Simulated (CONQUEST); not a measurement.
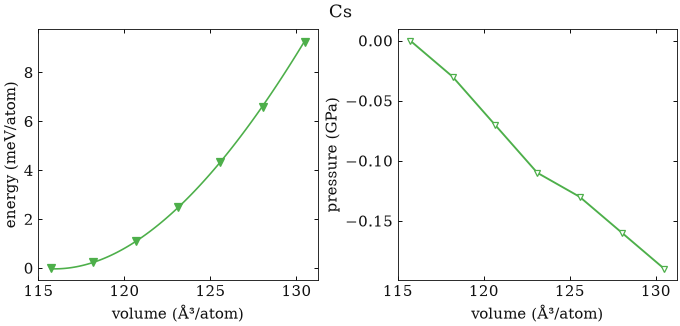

The plot gives the computed energy and pressure against volume for Cs, space group Fm-3m (No. 225).

Starting cell:
```yaml
crystal:
  lattice:
    - [5.58379, 0.00000, 0.00000]
    - [0.00000, 5.58379, 0.00000]
    - [0.00000, 0.00000, 7.89667]
  atoms:
    - { symbol: Cs, position: [0.00000, 0.00000, 0.00000] }
    - { symbol: Cs, position: [0.50000, 0.50000, 0.50000] }
```

Calculation (CONQUEST 1.3): DFT in numerical atomic orbitals with pseudopotentials, no spin polarisation; energies at scaled volumes of the given cell, shape and fractions fixed, counted from the fit's minimum, third-order Birch-Murnaghan fit. Level: PBE.

k mesh 5×5×4; occupations Fermi–Dirac; smearing width 0.05 eV; potentials PseudoDojo NC PBE; program settings basis DZP, grid points 60,60,80.

Give the fitted equation-of-state parameters.

A third-order Birch–Murnaghan fit gives V0 = 115.93 Å³/atom, B0 = 2 GPa and B′ = 4.1.

What does the pressure do across the range?

It falls from 0.00 GPa at volume 115.7 Å³/atom to −0.19 GPa at 130.5 Å³/atom.

Keep in mind: the fit and the printed pressures may not fully agree, or the minimum may lie near the end of the range.

The computed values:

```csv
volume (Å³/atom),energy (meV/atom),pressure (GPa)
115.7,0.00,0.00
118.2,0.26,-0.03
120.6,1.11,-0.07
123.1,2.48,-0.11
125.6,4.32,-0.13
128.0,6.59,-0.16
130.5,9.23,-0.19
```

Run time: the PBE equation of state behind this took 10 min on one thread of Intel Xeon Platinum 8259CL (Skylake/Cascade Lake). The host was shared with other jobs.
